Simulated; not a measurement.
## LiAl6As6 (charge +1): nudged elastic band (part 2 of 2)

The same run, continued: LiAl6As6 (defect cell, 13 atoms in the cell, total charge +1); DFT PBE, scalar-relativistic, plane waves, PAW, no spin polarisation; cutoff 420 eV, 2×3×3 k-mesh, Gaussian smearing of 0.02 eV. The structure derives from a Materials Project entry. It belongs to a series of runs on one base structure; here: climbing-image band for the jump of Li by 3.32 A.

Geometry of the input (Å; fractional positions):
```
0.0000  0.0000  -6.6412
0.0000  -7.0003  0.0000
-6.0625  3.5002  0.0000
Al 1.0039  0.3501  0.3501
Al 1.0039  -0.0000  0.6499
Al 1.0039  0.6499  1.0000
Al 0.4963  0.3325  0.0000
Al 0.4963  0.0000  0.3325
Al 0.4964  0.6675  0.6675
As 0.6256  0.3352  0.3352
As 0.6256  0.0000  0.6648
As 0.6256  0.6648  1.0000
As 0.1238  0.3221  -0.0000
As 0.1238  -0.0000  0.3221
As 0.1238  0.6779  0.6779
Li 0.8042  0.0000  0.0000
```

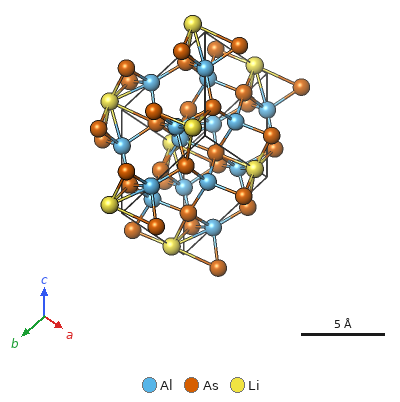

*The structure as given in the input (ball-and-stick view of the cell of the calculation, seen at an oblique angle; bonded neighbours outside the cell are drawn too). An atom can appear more than once, as a periodic image.*

## Output, continued
```
--- Forces (eV/Å), atoms counted from 1 ---
  atom   1  Al    -0.02056501    -0.01187630     0.02188063
  atom   2  Al     0.02056620    -0.01187450     0.02185972
  atom   3  Al     0.00000166     0.02374777     0.02187439
  atom   4  Al    -0.00005155    -0.03265722     0.01978981
  atom   5  Al    -0.02832982     0.01633771     0.01980563
  atom   6  Al     0.02825120     0.01634990     0.01979819
  atom   7  As    -0.00648363    -0.00371503    -0.01846220
  atom   8  As     0.00638706    -0.00370743    -0.01845640
  atom   9  As    -0.00004252     0.00743457    -0.01846151
  atom  10  As     0.00000060     0.00721519    -0.02130559
  atom  11  As     0.00623863    -0.00360014    -0.02130833
  atom  12  As    -0.00625677    -0.00361100    -0.02132155
  atom  13  Li     0.00028380    -0.00004324    -0.00572286
  max |Σ_I F_I| component: 3.01e-5 eV/Å
--- Band table (eV; the first three rows and the last of 9) ---
  k-point 0: bands = ["-39.4685", "-28.2328", "-28.2328", "-28.2318", "-28.2250", "-28.2249", "-28.2244", "-28.2217", "-28.2210", "-28.2210", "-28.2169", "-28.2169", "-28.2167", "-28.2157", "-28.2157", "-28.2157", "-28.0087", "-28.0080", "-28.0080", "-28.0005", "-28.0005", "-28.0005", "-27.9990", "-27.9990", "-27.9989", "-27.9892", "-27.9892", "-27.9888", "-27.9881", "-27.9881", "-27.9879", "-5.3095", "-4.3797", "-3.8754", "-3.8754", "-3.6383", "-3.6383", "1.0725", "1.0725", "1.3441", "1.3441", "1.3736", "2.5038", "2.6449", "3.5722", "3.7051", "4.3464", "4.3465", "4.3777", "4.3777", "4.7585", "5.4473", "5.4473", "6.1146", "6.1146", "8.2351", "8.7217", "9.1057", "9.3072", "9.8912", "9.8912", "10.1092", "10.1092", "10.1724", "10.1724", "10.6799", "11.2691", "11.2691"]
  k-point 1: bands = ["-39.4685", "-28.2327", "-28.2326", "-28.2321", "-28.2250", "-28.2250", "-28.2243", "-28.2215", "-28.2211", "-28.2210", "-28.2169", "-28.2169", "-28.2168", "-28.2158", "-28.2157", "-28.2155", "-28.0085", "-28.0081", "-28.0081", "-28.0006", "-28.0005", "-28.0004", "-27.9991", "-27.9990", "-27.9988", "-27.9893", "-27.9891", "-27.9889", "-27.9883", "-27.9881", "-27.9877", "-5.0253", "-4.3348", "-4.1545", "-4.0809", "-3.7254", "-3.6587", "0.8349", "1.1781", "1.3812", "1.5117", "1.9443", "3.2552", "3.4409", "3.4788", "3.6912", "3.8802", "3.9512", "4.3626", "4.5959", "4.7420", "4.8918", "5.1695", "5.5369", "5.6241", "8.5130", "8.9468", "9.1491", "9.2776", "9.3969", "9.6233", "10.3203", "10.4383", "10.6432", "10.7311", "10.8748", "10.9371", "11.0104"]
  k-point 2: bands = ["-39.4685", "-28.2327", "-28.2326", "-28.2321", "-28.2250", "-28.2250", "-28.2243", "-28.2215", "-28.2211", "-28.2210", "-28.2169", "-28.2169", "-28.2168", "-28.2158", "-28.2157", "-28.2155", "-28.0085", "-28.0081", "-28.0081", "-28.0006", "-28.0005", "-28.0004", "-27.9991", "-27.9990", "-27.9988", "-27.9893", "-27.9891", "-27.9889", "-27.9883", "-27.9881", "-27.9877", "-5.0253", "-4.3348", "-4.1545", "-4.0809", "-3.7254", "-3.6587", "0.8349", "1.1781", "1.3812", "1.5117", "1.9443", "3.2552", "3.4409", "3.4788", "3.6912", "3.8802", "3.9512", "4.3626", "4.5959", "4.7420", "4.8918", "5.1695", "5.5369", "5.6241", "8.5130", "8.9468", "9.1491", "9.2776", "9.3969", "9.6233", "10.3203", "10.4383", "10.6432", "10.7311", "10.8748", "10.9371", "11.0104"]
  k-point 8: bands = ["-39.4685", "-28.2326", "-28.2324", "-28.2324", "-28.2250", "-28.2250", "-28.2243", "-28.2212", "-28.2212", "-28.2212", "-28.2169", "-28.2169", "-28.2168", "-28.2158", "-28.2158", "-28.2155", "-28.0083", "-28.0082", "-28.0082", "-28.0007", "-28.0004", "-28.0004", "-27.9990", "-27.9990", "-27.9987", "-27.9894", "-27.9890", "-27.9890", "-27.9881", "-27.9881", "-27.9877", "-4.5513", "-4.5513", "-4.5283", "-3.8387", "-3.8387", "-3.8176", "1.1861", "1.2257", "1.2257", "2.2018", "2.2018", "2.2315", "3.1866", "3.2170", "3.2170", "4.2424", "4.2425", "4.6252", "5.1301", "5.2215", "5.2215", "5.2605", "5.2605", "5.5009", "8.0653", "8.0654", "8.2165", "8.9790", "9.0196", "9.0196", "10.0289", "10.0289", "10.0934", "10.8973", "11.3520", "11.3520", "11.4383"]
this run last wrote the band of iteration 3 to [file]
--- NEB band (7 images, 3 band iterations, 122 SCF iterations) ---
  forward barrier  = 0.702908 eV
  backward barrier = 0.702908 eV
  lagrangian_above_aufbau_ev (what the smearing adds, to first order; not taken off the barriers): saddle image -0.000000 eV, end points -0.000000 and -0.000000 eV
  climbing image's point = of an order that was not read
  energies are F+E_penalty+E_count in eV, relative to image 0
  image     s (Å)  Δ vs image 0  max|band force component| (eV/Å)
      0    0.0000      0.000000                                 —
      1    0.5360      0.147554                          7.478e-3
      2    1.0721      0.499907                          2.531e-2
  *   3    1.6083      0.702908                          3.266e-2
      4    2.1647      0.492827                          2.957e-2
      5    2.7212      0.143589                          1.578e-2
      6    3.2776      0.000000                                 —
  climbing-image geometry (image 3):
  cell:  # Å, volume = 281.8479 Å³
    - [0.0, 0.0, -6.6411715134]
    - [0.0, -7.0003498325, 0.0]
    - [-6.0624807904, 3.5001749163, 0.0]
  atoms:
    - { symbol: Al, position: [1.005362459748455, 0.33356360149172243, 0.33356563076163825] }
    - { symbol: Al, position: [1.005362108096295, 9.832942670651157e-7, 0.6664404807180768] }
    - { symbol: Al, position: [1.0053623655610338, 0.6664384532447121, 1.000002984972608] }
    - { symbol: Al, position: [0.49103411102105515, 0.35234508939679665, 2.3322966825663056e-6] }
    - { symbol: Al, position: [0.49103497849039235, 8.387711087909366e-7, 0.3523497707375299] }
    - { symbol: Al, position: [0.49103416181797094, 0.6476582070257586, 0.6476597666994415] }
    - { symbol: As, position: [0.6294075599024728, 0.3298647063569726, 0.32986660979464244] }
    - { symbol: As, position: [0.6294076739615193, 8.595976095926439e-7, 0.6701433654244491] }
    - { symbol: As, position: [0.629407628675533, 0.6701385494907274, 1.000002779281512] }
    - { symbol: As, position: [0.12191097671825865, 0.3335206146968504, 2.9335030258376815e-6] }
    - { symbol: As, position: [0.12191132069798227, 9.78538637647075e-7, 0.33352260378613463] }
    - { symbol: As, position: [0.12191075355078888, 0.666481322135962, 0.6664832588241386] }
    - { symbol: Li, position: [0.5599698860582419, 4.130758873765325e-6, 1.169940011997347e-5] }
```

## The last band as extended XYZ (Å, eV, eV/Å)
```
13
Lattice="0.0000 0.0000 -6.6412 0.0000 -7.0003 0.0000 -6.0625 3.5002 0.0000" Properties=species:S:1:pos:R:3:forces:R:3 image=0 energy=-32579.80887
Al   -2.1226   -1.2255   -6.6672    0.0010   0.0007   0.0001
Al   -3.9400    2.2748   -6.6671   -0.0011   0.0006   0.0000
Al   -6.0624   -1.0493   -6.6672   -0.0001  -0.0013   0.0000
Al    0.0000   -2.3274   -3.2963    0.0000   0.0006  -0.0012
Al   -2.0155    1.1637   -3.2962    0.0005  -0.0003  -0.0013
Al   -4.0470   -2.3365   -3.2964   -0.0007  -0.0004  -0.0012
As   -2.0322   -1.1733   -4.1545    0.0000  -0.0001   0.0021
As   -4.0303    2.3269   -4.1544   -0.0002   0.0002   0.0020
As   -6.0625   -1.1537   -4.1545    0.0001  -0.0001   0.0021
As    0.0000   -2.2547   -0.8223   -0.0001   0.0021   0.0016
As   -1.9526    1.1274   -0.8222    0.0019  -0.0011   0.0014
As   -4.1099   -2.3728   -0.8224   -0.0018  -0.0010   0.0020
Li   -0.0003   -0.0001   -5.3409    0.0005   0.0002  -0.0077
13
Lattice="0.0000 0.0000 -6.6412 0.0000 -7.0003 0.0000 -6.0625 3.5002 0.0000" Properties=species:S:1:pos:R:3:forces:R:3 image=1 energy=-32579.66132
Al   -2.0640   -1.1917   -6.6813   -0.0236  -0.0136   0.0485
Al   -3.9985    2.3085   -6.6813    0.0236  -0.0137   0.0484
Al   -6.0625   -1.1169   -6.6813    0.0000   0.0273   0.0484
Al    0.0000   -2.3552   -3.2734    0.0000   0.0492   0.0312
Al   -2.0397    1.1776   -3.2734    0.0426  -0.0246   0.0311
Al   -4.0229   -2.3226   -3.2734   -0.0426  -0.0246   0.0312
As   -2.0384   -1.1769   -4.1608   -0.0050  -0.0029   0.0520
As   -4.0241    2.3233   -4.1608    0.0049  -0.0029   0.0521
As   -6.0625   -1.1464   -4.1608    0.0000   0.0057   0.0521
As    0.0000   -2.3038   -0.8182    0.0000   0.0274   0.0350
As   -1.9951    1.1519   -0.8182    0.0237  -0.0137   0.0350
As   -4.0674   -2.3483   -0.8182   -0.0237  -0.0137   0.0350
Li   -0.0001    0.0000   -4.8070    0.0001   0.0000  -0.5000
13
Lattice="0.0000 0.0000 -6.6412 0.0000 -7.0003 0.0000 -6.0625 3.5002 0.0000" Properties=species:S:1:pos:R:3:forces:R:3 image=2 energy=-32579.30896
Al   -2.0337   -1.1742   -6.6845   -0.0178  -0.0103   0.0518
Al   -4.0288    2.3260   -6.6845    0.0178  -0.0103   0.0518
Al   -6.0625   -1.1519   -6.6845    0.0000   0.0205   0.0518
Al    0.0000   -2.4095   -3.2592    0.0000   0.0449   0.0659
Al   -2.0867    1.2048   -3.2592    0.0389  -0.0225   0.0659
Al   -3.9758   -2.2954   -3.2592   -0.0389  -0.0224   0.0659
As   -2.0286   -1.1712   -4.1729   -0.0416  -0.0240   0.0590
As   -4.0339    2.3290   -4.1729    0.0414  -0.0239   0.0590
As   -6.0625   -1.1578   -4.1729   -0.0001   0.0479   0.0590
As    0.0000   -2.3282   -0.8137    0.0000   0.0161   0.0314
As   -2.0163    1.1641   -0.8137    0.0140  -0.0081   0.0314
As   -4.0462   -2.3361   -0.8137   -0.0140  -0.0081   0.0314
Li   -0.0001    0.0000   -4.2638    0.0003   0.0000  -0.6244
13
Lattice="0.0000 0.0000 -6.6412 0.0000 -7.0003 0.0000 -6.0625 3.5002 0.0000" Properties=species:S:1:pos:R:3:forces:R:3 image=3 energy=-32579.10596
Al   -2.0222   -1.1675   -6.6768   -0.0206  -0.0119   0.0219
Al   -4.0403    2.3327   -6.6768    0.0206  -0.0119   0.0219
Al   -6.0625   -1.1651   -6.6768    0.0000   0.0237   0.0219
Al    0.0000   -2.4665   -3.2610   -0.0001  -0.0327   0.0198
Al   -2.1361    1.2333   -3.2610   -0.0283   0.0163   0.0198
Al   -3.9264   -2.2669   -3.2610    0.0283   0.0163   0.0198
As   -1.9998   -1.1546   -4.1800   -0.0065  -0.0037  -0.0185
As   -4.0627    2.3456   -4.1800    0.0064  -0.0037  -0.0185
As   -6.0625   -1.1910   -4.1800    0.0000   0.0074  -0.0185
As    0.0000   -2.3348   -0.8096    0.0000   0.0072  -0.0213
As   -2.0220    1.1674   -0.8096    0.0062  -0.0036  -0.0213
As   -4.0405   -2.3328   -0.8096   -0.0063  -0.0036  -0.0213
Li   -0.0001    0.0000   -3.7189    0.0003   0.0000  -0.0057
13
Lattice="0.0000 0.0000 -6.6412 0.0000 -7.0003 0.0000 -6.0625 3.5002 0.0000" Properties=species:S:1:pos:R:3:forces:R:3 image=4 energy=-32579.31604
Al   -2.0182   -1.1652   -6.6600   -0.0210  -0.0121  -0.0149
Al   -4.0443    2.3350   -6.6600    0.0210  -0.0121  -0.0149
Al   -6.0625   -1.1697   -6.6600    0.0000   0.0242  -0.0149
Al    0.0000   -2.5042   -3.2842    0.0000  -0.0563  -0.0548
Al   -2.1688    1.2521   -3.2842   -0.0488   0.0281  -0.0548
Al   -3.8938   -2.2481   -3.2842    0.0487   0.0282  -0.0548
As   -1.9583   -1.1306   -4.1730    0.0600   0.0346  -0.0550
As   -4.1043    2.3696   -4.1730   -0.0600   0.0346  -0.0550
As   -6.0625   -1.2390   -4.1730    0.0000  -0.0693  -0.0550
As    0.0000   -2.3324   -0.8141    0.0000  -0.0035  -0.0753
As   -2.0200    1.1662   -0.8142   -0.0031   0.0018  -0.0753
As   -4.0426   -2.3340   -0.8141    0.0031   0.0018  -0.0753
Li   -0.0001    0.0000   -3.1538    0.0001   0.0000   0.5998
13
Lattice="0.0000 0.0000 -6.6412 0.0000 -7.0003 0.0000 -6.0625 3.5002 0.0000" Properties=species:S:1:pos:R:3:forces:R:3 image=5 energy=-32579.66528
Al   -2.0153   -1.1635   -6.6401   -0.0110  -0.0063  -0.0101
Al   -4.0472    2.3367   -6.6401    0.0110  -0.0064  -0.0101
Al   -6.0625   -1.1731   -6.6401    0.0000   0.0127  -0.0101
Al    0.0000   -2.5036   -3.3170    0.0000  -0.0016  -0.0626
Al   -2.1682    1.2518   -3.3171   -0.0014   0.0008  -0.0626
Al   -3.8943   -2.2484   -3.3170    0.0014   0.0008  -0.0626
As   -1.9318   -1.1153   -4.1547    0.0271   0.0156  -0.0274
As   -4.1307    2.3849   -4.1547   -0.0271   0.0156  -0.0274
As   -6.0625   -1.2695   -4.1547    0.0000  -0.0313  -0.0274
As    0.0000   -2.3339   -0.8249    0.0000  -0.0099  -0.0593
As   -2.0212    1.1669   -0.8249   -0.0086   0.0049  -0.0593
As   -4.0413   -2.3332   -0.8249    0.0085   0.0049  -0.0593
Li   -0.0001    0.0000   -2.5841    0.0000   0.0000   0.4780
13
Lattice="0.0000 0.0000 -6.6412 0.0000 -7.0003 0.0000 -6.0625 3.5002 0.0000" Properties=species:S:1:pos:R:3:forces:R:3 image=6 energy=-32579.80887
Al   -2.0156   -1.1637   -6.6168    0.0005   0.0003  -0.0012
Al   -4.0470    2.3365   -6.6169   -0.0007   0.0004  -0.0012
Al   -6.0625   -1.1728   -6.6168    0.0000  -0.0006  -0.0013
Al    0.0000   -2.4509   -3.3465    0.0000   0.0012   0.0000
Al   -2.1226    1.2255   -3.3466    0.0011  -0.0005   0.0001
Al   -3.9399   -2.2748   -3.3466   -0.0012  -0.0006   0.0000
As   -1.9526   -1.1273   -4.1429    0.0018   0.0011   0.0016
As   -4.1099    2.3728   -4.1430   -0.0018   0.0011   0.0020
As   -6.0625   -1.2455   -4.1428    0.0000  -0.0022   0.0014
As    0.0000   -2.3465   -0.8338    0.0001   0.0003   0.0020
As   -2.0322    1.1733   -0.8339   -0.0001   0.0000   0.0021
As   -4.0304   -2.3269   -0.8339    0.0000  -0.0001   0.0021
Li   -0.0002    0.0002   -2.0204    0.0004  -0.0003  -0.0077
```

## Results in brief

| quantity | value |
| --- | --- |
| outcome | converged |
| highest image above the start | 0.703 eV |
| highest image above the end | 0.703 eV |
| electrons treated | 110 |
| wall time | 1.8 min (CPU time 5.3 min) |
| peak memory | 1.5 GiB |

The cell is charged and computed with a neutralising background, so its energy and pressure depend on the cell and aren't those of a real crystal. The order of the saddle point was not checked.
